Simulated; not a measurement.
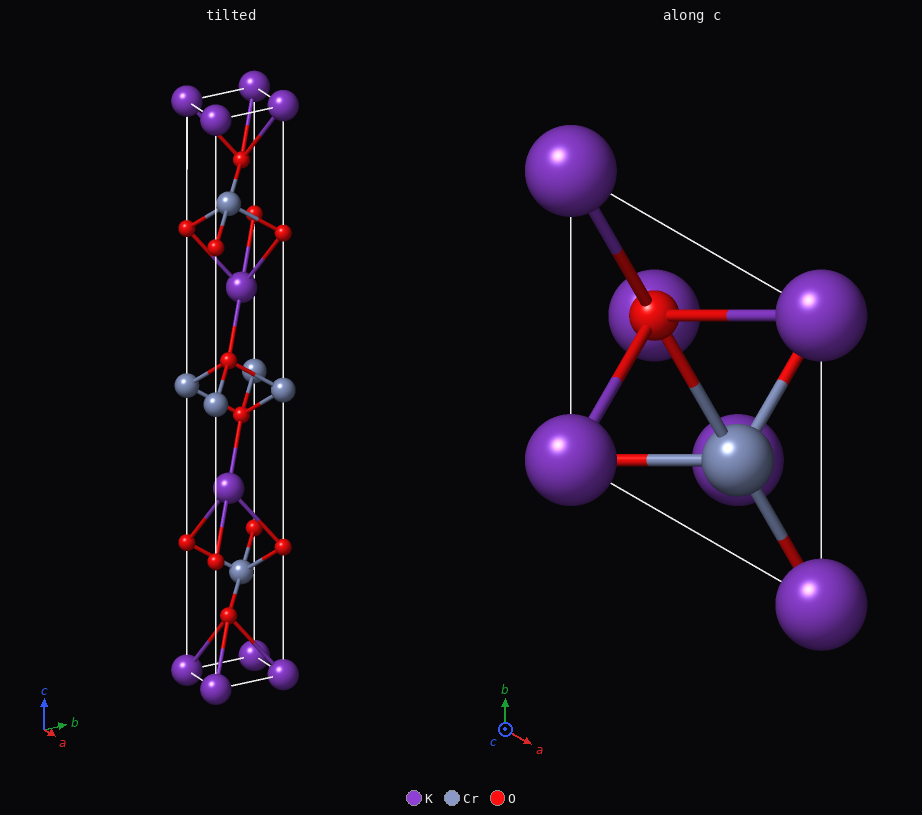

Structure drawing (ball-and-stick), viewed slightly off an axis and along the c axis. The lines enclose the conventional unit cell; boundary atoms appear with their images.

KCrO₂, space group R-3m (No. 166), a = 3.044 Å, b = 3.044 Å, c = 17.892 Å, α = 90.00°, β = 90.00°, γ = 120.00°. The structure comes from a structure as deposited in the Crystallography Open Database. Earlier steps of the study, as a rule a relaxation of our own, may have changed the cell and positions, so they can lie some per cent off the listed ones. It went into a calculation with the program.

This one geometry was computed with an electronic-structure code (DFT, plane waves, PAW) at three levels of theory: PBE, PBE with spin-orbit coupling and PBE+U (U_eff = 4.70 eV on Cr d).

Q: Which level gives the highest pressure at this volume, and what does that say about its equilibrium volume?

A: Highest: PBE+U (U_eff = 4.70 eV on Cr d) (6.8 GPa), which points to the largest equilibrium volume. Lowest, with the smallest volume: PBE (3.7 GPa) and PBE with spin-orbit coupling (3.7 GPa). Levels within 0.5 GPa of each other can't be told apart.

Q: How does the band gap change with the level of theory?

A: PBE with spin-orbit coupling: a gap of 1.21 eV on the k-mesh; PBE: a gap of 1.21 eV on the k-mesh; PBE+U (U_eff = 4.70 eV on Cr d): a gap of 3.26 eV on the k-mesh.

Q: Collect the results in a table.

A:
| level | cutoff (eV) | k-mesh of the run's cell | gap (eV) | pressure (GPa) | absolute moment (μB/atom) |
| --- | --- | --- | --- | --- | --- |
| PBE | 420 | 14×14×14 | 1.21 | 3.7 | 0.77 |
| PBE with spin-orbit coupling | 420 | 14×14×14 | 1.21 | 3.7 | 0.77 |
| PBE+U (U_eff = 4.70 eV on Cr d) | 420 | 10×10×10 | 3.26 | 6.8 | 0.82 |

Gaps are taken on the k-mesh, the band path or extra points of each run.

Wall time of the runs with 4 atoms in the input: PBE+U single point, 1.6 s on 4 threads of AMD EPYC 9R45 (Zen 5); PBE single point, 11 s on 4 threads of Arm Neoverse V2; PBE single point with spin-orbit coupling, 3.4 min on 4 threads of Arm Neoverse V2. Launch command: `dft run input.yaml --threads 4 --pin off --max-ram 9216MiB --backend cpu --events-out ev --progress --plain --runs-dir out`. The times give a sense of scale, and aren't a controlled comparison. The hosts were shared, and the program was a development build.
